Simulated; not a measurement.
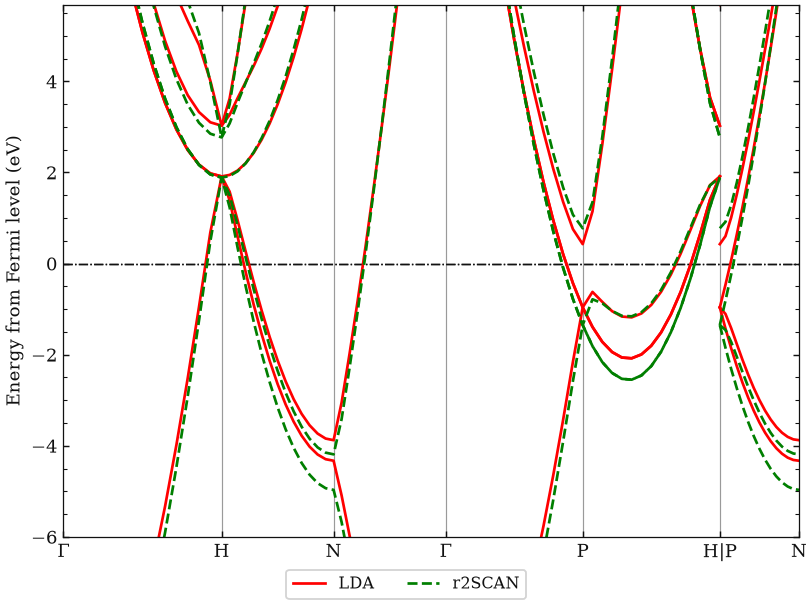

Band structures of bcc Al, space group Im-3m (No. 229), 1 atom in the primitive cell (cubic a = 3.182 Å), by two methods on the same cell. Each is counted from its own Fermi level.

### What changes from one method to the other?

Both give a metal. Levels within 1 eV of the Fermi level in either run differ by 0.26 eV on average and by 0.39 eV at most (at P). Filled levels 1 to 5 eV under it lie 0.41 eV deeper on average in r2SCAN than in LDA.

Settings. LDA: built-in PAW, no spin polarisation, no spin-orbit coupling, 12×12×12 k mesh, 420 eV cutoff, Fermi-Dirac smearing of 0.05 eV. r2SCAN: built-in PAW, no spin polarisation, no spin-orbit coupling, 7×7×7 k mesh, 500 eV cutoff, Fermi-Dirac smearing of 0.05 eV.

Bands are joined in order of energy. The PAW data sets were made with another functional. This isn't the form of Al at room conditions, which is fcc. r2SCAN: the k mesh is coarse, so the values aren't converged.

Wall times: LDA band structure, 0.5 s; r2SCAN band structure, 0.74 s. They ran on 2 threads of Arm Neoverse V2. Each time covers all that its run computed. The hosts were shared with other jobs. The program was a development build.
